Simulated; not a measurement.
**HfO2: one change and its effect**

System: HfO2 (Fm-3m, 3 atoms in the cell).
Method of run A: Kohn-Sham DFT of a periodic cell, HSE06 form with a typed share of exact exchange, built-in PAW, no spin polarisation.

The structure derives from an entry of the Crystallography Open Database. Text and figures count atoms from 1; the logs count them from 0 in places.

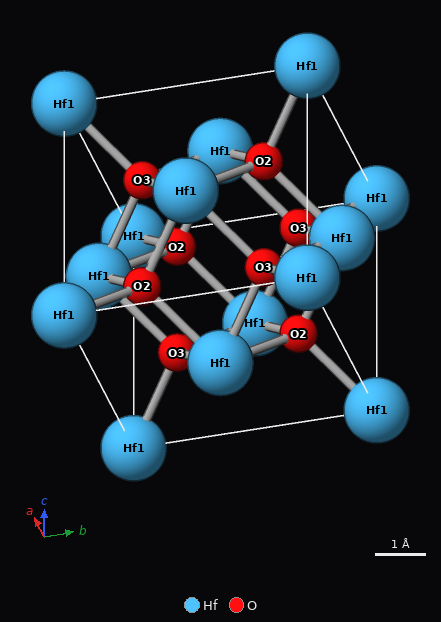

**Figure 1.** The structure (ball-and-stick view of the cell 4 times as large as that of the calculation, set on its symmetry axes, seen at an oblique angle; atoms are numbered from 1 in the order of the input). An atom can appear more than once, as a periodic image. Near neighbours in the periodic cell (some may lie outside the picture): Hf has 8 O at 2.21 Å; O has 4 Hf at 2.21 Å.

**The input, run A**
```yaml
crystal:
  lattice:
    - [0.0, 2.5575, 2.5575]
    - [2.5575, 0.0, 2.5575]
    - [2.5575, 2.5575, 0.0]
  atoms:
    - { symbol: Hf, position: [0.0, 0.0, 0.0] }
    - { symbol: O, position: [0.75, 0.75, 0.75] }
    - { symbol: O, position: [0.25, 0.25, 0.25] }
hamiltonian:
  xc:
    exchange: pbe
    correlation: pbe
    exx: { coeff: 0.1, omega: 0.2078699 }
  pseudopotentials: { kind: paw }
kpoints:
  mp_grid: { grid: [5, 5, 5] }
scf:
  occupations: { method: fermi_dirac, width: 0.05 }
output:
  forces: true
  stress: true
  eigenvalues: true
```

Command:
```bash
dft run input.yaml --threads 2 --pin off --max-ram 5632MiB --backend cpu --events-out ev --progress --plain --runs-dir out
```

Hardware: 2 threads of Arm Neoverse V2, 24 GiB of memory available, shared host.

**Output, shortened to warnings, some set-up lines, iterations and results (run A)**
```
Warning: output.stress: scf.convergence.dr2_threshold = 1e-7 eV (the SCF's general default) is looser than the 3e-10 eV advised for a printed stress (1e-10 eV for each atom of the cell: 3). What an SCF threshold leaves in a stress goes as its square root, and in the free energy as the threshold itself, and one threshold admits the most on a small cell: of the crystals measured, under no hybrid …
Warning: output.stress: scf.exx.energy_threshold = 1e-6 eV is looser than the 3e-8 eV advised for a stress under a hybrid functional (1e-8 eV for each atom of the cell: 3). Every SCF of the exchange loop can meet its threshold on dr2 while the loop round them stops early: no threshold on dr2 bounds what that leaves in the stress. Set scf.exx.energy_threshold to 3e-8 eV or tighter. The threshold …
Basis set: ecut = 420 eV, 645 PW (Γ), exchange–correlation on 50×50×50 points (8 copies of the dense FFT grid, shifted against one another)
Symmetry: 48 space group operations
k-points: 10 of 125
Initial density: superposition of atomic densities (neutral atoms: chi_scale 0, normalization atom), corrected by the library's trained network
[...]
SCF iter   1: F=—  HF=-16861.407558 eV  |F-HF|=—  |Δ(HF+E_count)|=         —  Δρ=2.17e-3  dr2=1.01e-3  ethr=1.77e-3  ⟨swp⟩=2.0  Hψ=1323  notcnv=0
SCF iter   2: F=-16861.408149 eV  HF=-16861.408185 eV  |F-HF|=3.67e-5  |Δ(HF+E_count)|=   6.27e-4  Δρ=1.37e-3  dr2=3.76e-4  ethr=2.65e-6  ⟨swp⟩=4.1  Hψ=570  notcnv=0
SCF 1 stopped early in 2 iterations: F = -16861.408149 eV  dr2 = 3.76e-4
SCF iter   1: F=—  HF=-16861.446045 eV  |F-HF|=—  |Δ(HF+E_count)|=         —  Δρ=4.75e-3  dr2=8.45e-3  ethr=9.88e-6  ⟨swp⟩=5.5  Hψ=914  notcnv=0
SCF iter   2: F=—  HF=-16861.436908 eV  |F-HF|=—  |Δ(HF+E_count)|=   9.14e-3  Δρ=3.48e-3  dr2=2.50e-3  ethr=9.88e-6  ⟨swp⟩=4.1  Hψ=719  notcnv=0
SCF iter   3: F=—  HF=-16861.436277 eV  |F-HF|=—  |Δ(HF+E_count)|=   6.30e-4  Δρ=9.41e-4  dr2=2.68e-4  ethr=4.56e-6  ⟨swp⟩=3.0  Hψ=604  notcnv=0
SCF iter   4: F=—  HF=-16861.437631 eV  |F-HF|=—  |Δ(HF+E_count)|=   1.35e-3  Δρ=4.90e-4  dr2=6.45e-5  ethr=5.20e-7  ⟨swp⟩=4.1  Hψ=615  notcnv=0
SCF iter   5: F=—  HF=-16861.437594 eV  |F-HF|=—  |Δ(HF+E_count)|=   3.75e-5  Δρ=1.76e-4  dr2=5.18e-6  ethr=1.13e-8  ⟨swp⟩=3.4  Hψ=1009  notcnv=0
SCF iter   6: F=—  HF=-16861.437591 eV  |F-HF|=—  |Δ(HF+E_count)|=   2.63e-6  Δρ=4.80e-5  dr2=1.92e-6  ethr=1.09e-8  ⟨swp⟩=3.4  Hψ=597  notcnv=0
SCF iter   7: F=-16861.437592 eV  HF=-16861.437591 eV  |F-HF|=1.06e-6  |Δ(HF+E_count)|=   1.05e-7  Δρ=6.19e-6  dr2=1.06e-7  ethr=2.33e-9  ⟨swp⟩=3.0  Hψ=496  notcnv=0
SCF 2 stopped early in 7 iterations: F = -16861.437592 eV  dr2 = 1.06e-7
SCF iter   1: F=—  HF=-16861.437556 eV  |F-HF|=—  |Δ(HF+E_count)|=         —  Δρ=2.58e-5  dr2=1.15e-7  ethr=3.93e-7  ⟨swp⟩=2.1  Hψ=461  notcnv=0
SCF iter   2: F=-16861.437556 eV  HF=-16861.437556 eV  |F-HF|=4.04e-10  |Δ(HF+E_count)|=   9.16e-8  Δρ=8.00e-6  dr2=4.52e-9  ethr=2.47e-10  ⟨swp⟩=4.8  Hψ=697  notcnv=0
SCF 3 converged in 2 iterations: F = -16861.437556 eV  dr2 = 4.52e-9
  Residual-converged pass: ⟨swp⟩=2.9  Hψ=523  notcnv=0  max |occ|·‖R‖ = 2.3e-6 eV (tolerance 2.4e-6 eV)  dr2=4.55e-9  dr2_onsite=6.83e-9  max |Δocc| = 0.0e0
hybrid outer 2: dexx = +2.142e-8 eV, tail = 2.36e-8 eV, Δε = 1.53e-3 eV (about 1.52e-4 eV left of the loop's levels)
hybrid SCF converged: 2 outer / 9 inner (+2 warm-up), last move |dexx| = 2.14e-8 eV, tail = 2.36e-8 eV
Stability not checked: this state was not tested for a lower state beside it, because the functional holds exact exchange (a hybrid, or Hartree-Fock), whose exchange loop this test does not read (fock_operator; see scf.lower_state_search)
Free energy (F): -16861.437556 eV
Frozen-core exchange: fock
Harris-Foulkes:  -16861.437556 eV  (|F-HF|=4.04e-10)
Internal energy: -16861.437556 eV  (E = F + TS)
E sigma→0 (E₀):  -16861.437556 eV
Fermi energy:    17.285705 eV
--- Per-component energies (eV) ---
  E_band       = -7.820759
  E_kinetic    = 768.803972
  E_local      = -5807.060485  (includes V_loc(G=0)·N_el)
  E_nonlocal   = -1154.634701
  E_hartree    = 2656.821059
  E_xc         = -410.041986
  E_vxc        = -416.015802  (∫ρ·V_xc dr)
  E_exx        = -61.637083  (= α·E_x^exact, valence–valence)
  E_paw        = -7212.039372  (= ΣΔE_a)
  E_vpaw       = 1410.710832  (= ΣTr[D̂ρ^β])
  E_aug_tail   = 0.004939  (compensation charges beyond the density's cutoff)
  E_ewald      = -5642.107159
  E_core_change = 0.453262  (= ΣΔE_core)
  E_smearing   = -0.000000  (= −TS)
  E_closure    = -0.000000  (closes the sum)
  Σ components = -16861.437556   (vs F -16861.437556, Δ=0.00e0)
--- Forces (eV/Å), atoms counted from 1 ---
  atom   1  Hf    -0.00000000     0.00000000     0.00000000
  atom   2  O      0.00000000    -0.00000000    -0.00000000
  atom   3  O      0.00000000     0.00000000    -0.00000000
  max |Σ_I F_I| component: 8.67e-19 eV/Å
--- Stress (GPa, compression-positive) ---
       -5.062440      -0.000000       0.000000
        0.000000      -5.062440      -0.000000
        0.000000       0.000000      -5.062440
  P = ⅓ Tr σ = -5.0624 GPa (-50.624 kbar)
```

The input of run B differs as follows (lines with − go, lines with + come):
```diff
-    exx: { coeff: 0.1, omega: 0.2078699 }
+    exx: { coeff: 0.25, omega: 0.2078699 }
```

Predict how the results change.

The total energies belong to different methods, so their difference says nothing on which is more stable or more accurate. The gap on the mesh goes from 4.67 to 5.69 eV. The pressure goes from −5.06 to −8.77 GPa. The SCF takes 16 iterations against 11.

**Output, shortened to warnings, some set-up lines, iterations and results (run B)**
```
Warning: output.stress: scf.convergence.dr2_threshold = 1e-7 eV (the SCF's general default) is looser than the 3e-10 eV advised for a printed stress (1e-10 eV for each atom of the cell: 3). What an SCF threshold leaves in a stress goes as its square root, and in the free energy as the threshold itself, and one threshold admits the most on a small cell: of the crystals measured, under no hybrid …
Warning: output.stress: scf.exx.energy_threshold = 1e-6 eV is looser than the 3e-8 eV advised for a stress under a hybrid functional (1e-8 eV for each atom of the cell: 3). Every SCF of the exchange loop can meet its threshold on dr2 while the loop round them stops early: no threshold on dr2 bounds what that leaves in the stress. Set scf.exx.energy_threshold to 3e-8 eV or tighter. The threshold …
Basis set: ecut = 420 eV, 645 PW (Γ), exchange–correlation on 50×50×50 points (8 copies of the dense FFT grid, shifted against one another)
Symmetry: 48 space group operations
k-points: 10 of 125
Initial density: superposition of atomic densities (neutral atoms: chi_scale 0, normalization atom), corrected by the library's trained network
[...]
SCF iter   1: F=—  HF=-16861.409728 eV  |F-HF|=—  |Δ(HF+E_count)|=         —  Δρ=2.07e-3  dr2=7.85e-4  ethr=1.77e-3  ⟨swp⟩=2.0  Hψ=1332  notcnv=0
SCF iter   2: F=-16861.410330 eV  HF=-16861.410239 eV  |F-HF|=9.08e-5  |Δ(HF+E_count)|=   5.11e-4  Δρ=1.17e-3  dr2=2.35e-4  ethr=2.06e-6  ⟨swp⟩=4.0  Hψ=630  notcnv=0
SCF 1 stopped early in 2 iterations: F = -16861.410330 eV  dr2 = 2.35e-4
SCF iter   1: F=—  HF=-16861.634677 eV  |F-HF|=—  |Δ(HF+E_count)|=         —  Δρ=1.09e-2  dr2=4.47e-2  ethr=6.18e-6  ⟨swp⟩=6.3  Hψ=1023  notcnv=0
SCF iter   2: F=—  HF=-16861.582380 eV  |F-HF|=—  |Δ(HF+E_count)|=   5.23e-2  Δρ=7.50e-3  dr2=1.19e-2  ethr=6.18e-6  ⟨swp⟩=5.1  Hψ=826  notcnv=0
[... 10 lines ...]
SCF iter   5: F=-16861.596451 eV  HF=-16861.596451 eV  |F-HF|=3.64e-12  |Δ(HF+E_count)|=   7.56e-9  Δρ=5.35e-7  dr2=5.59e-10  ethr=5.51e-11  ⟨swp⟩=4.0  Hψ=571  notcnv=0
SCF 3 converged in 5 iterations: F = -16861.596451 eV  dr2 = 5.59e-10
SCF iter   1: F=—  HF=-16861.596451 eV  |F-HF|=—  |Δ(HF+E_count)|=         —  Δρ=4.85e-6  dr2=2.45e-9  ethr=2.05e-9  ⟨swp⟩=4.1  Hψ=504  notcnv=0
SCF iter   2: F=-16861.596451 eV  HF=-16861.596451 eV  |F-HF|=6.55e-11  |Δ(HF+E_count)|=  1.86e-10  Δρ=1.42e-6  dr2=4.13e-10  ethr=5.85e-12  ⟨swp⟩=4.2  Hψ=659  notcnv=0
SCF 4 converged in 2 iterations: F = -16861.596451 eV  dr2 = 4.13e-10
  Residual-converged pass: ⟨swp⟩=2.1  Hψ=375  notcnv=0  max |occ|·‖R‖ = 2.3e-6 eV (tolerance 2.4e-6 eV)  dr2=4.16e-10  dr2_onsite=1.42e-10  max |Δocc| = 0.0e0
hybrid outer 3: dexx = +1.912e-9 eV, tail = 1.39e-9 eV, Δε = 1.29e-4 eV (about 2.15e-5 eV left of the loop's levels), ΔF = 1.45e-18 eV/Å (tail 1.51e-18)
hybrid SCF converged: 3 outer / 14 inner (+2 warm-up), last move |dexx| = 1.91e-9 eV, tail = 1.39e-9 eV
Stability not checked: this state was not tested for a lower state beside it, because the functional holds exact exchange (a hybrid, or Hartree-Fock), whose exchange loop this test does not read (fock_operator; see scf.lower_state_search)
Free energy (F): -16861.596451 eV
Frozen-core exchange: fock
Harris-Foulkes:  -16861.596451 eV  (|F-HF|=6.55e-11)
Internal energy: -16861.596451 eV  (E = F + TS)
E sigma→0 (E₀):  -16861.596451 eV
Fermi energy:    17.148445 eV
--- Per-component energies (eV) ---
  E_band       = -67.685901
  E_kinetic    = 767.431071
  E_local      = -5800.188306  (includes V_loc(G=0)·N_el)
  E_nonlocal   = -1165.101232
  E_hartree    = 2652.612678
  E_xc         = -354.195392
  E_vxc        = -358.742325  (∫ρ·V_xc dr)
  E_exx        = -154.426435  (= α·E_x^exact, valence–valence)
  E_paw        = -7166.725294  (= ΣΔE_a)
  E_vpaw       = 1492.537689  (= ΣTr[D̂ρ^β])
  E_aug_tail   = 0.004915  (compensation charges beyond the density's cutoff)
  E_ewald      = -5642.107159
  E_core_change = 1.098702  (= ΣΔE_core)
  E_smearing   = -0.000000  (= −TS)
  E_closure    = 0.000000  (closes the sum)
  Σ components = -16861.596451   (vs F -16861.596451, Δ=0.00e0)
--- Forces (eV/Å), atoms counted from 1 ---
  atom   1  Hf    -0.00000000     0.00000000     0.00000000
  atom   2  O      0.00000000     0.00000000     0.00000000
  atom   3  O      0.00000000     0.00000000     0.00000000
  max |Σ_I F_I| component: 1.16e-18 eV/Å
--- Stress (GPa, compression-positive) ---
       -8.768369       0.000000       0.000000
        0.000000      -8.768369      -0.000000
        0.000000      -0.000000      -8.768369
  P = ⅓ Tr σ = -8.7684 GPa (-87.684 kbar)
```

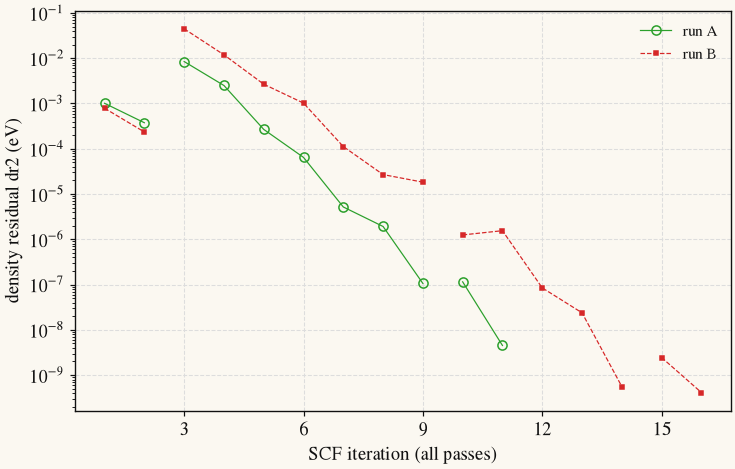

**Figure 2.** Convergence of the two runs: density residual dr2 against the SCF iteration. A break in a curve parts two SCF passes. Run A takes 11 iterations in all, and run B takes 16.

**The two runs side by side**

```tsv
quantity	run A	run B
outcome	converged	converged
free energy per atom (eV)	−5620.4792	−5620.5322
gap on the mesh (eV)	4.67	5.69
pressure (GPa)	−5.06	−8.77
largest force (eV/Å)	0.000	0.000
SCF iterations	11	16
irreducible k-points	10	10
plane waves at Γ	645	645
wall time (shared host)	11 s	12 s
```

For both runs: Warnings: the exchange loop's threshold is looser than advised for the stress; the SCF threshold is looser than advised for the printed stress. Spin–orbit coupling is left out, which matters for Hf. For run A: The cell is under a tension of 5.1 GPa at this level, so it is not at its volume of zero pressure. For run B: The cell is under a tension of 8.8 GPa at this level, so it is not at its volume of zero pressure.
